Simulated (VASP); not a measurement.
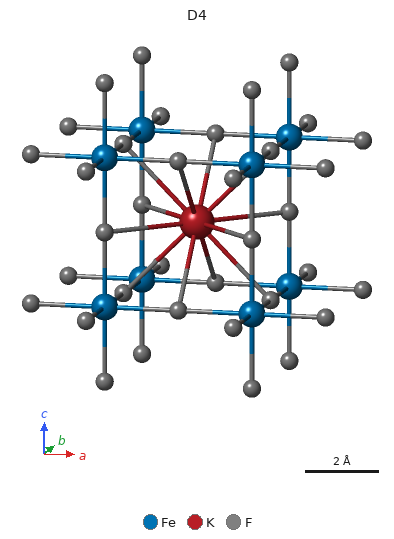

Crystalline KFeF$_{3}$ (set up in Pm-3m), relaxed (cell and atoms) with several dispersion corrections. The picture shows the result with D4. A ball-and-stick model of the cell of the calculation, seen slightly off an axis.

Computed with VASP 6.6.1: RPBE, VASP PAW PBE potentials, recommended. Set-up: plane-wave cutoff 600 eV; k-point mesh 5 × 5 × 5; occupations fermi-dirac; smearing width 0.05 eV; collinear spin.

```csv
dispersion correction,volume (Å³/atom),a (Å)
D4,14.791,4.198
none,15.265,4.242
D3(BJ),?,?
D3,14.851,4.203
```

Q: One row is withheld. What does the calculation give there?

A: With D3(BJ) the volume is the smallest of the series, below D4 (14.791). The calculation gives 13.283 Å³/atom (a = 4.050 Å). In order of volume: D3(BJ) < D4 < D3 < none; the spread is 14.9 %.

Timing: 4 timed runs behind this (inputs of 5 atoms) took 2 to 2.2 min of wall time each, on one MPI rank of Intel Xeon Platinum 8488C (Sapphire Rapids). The hosts were shared, so the times are rough.
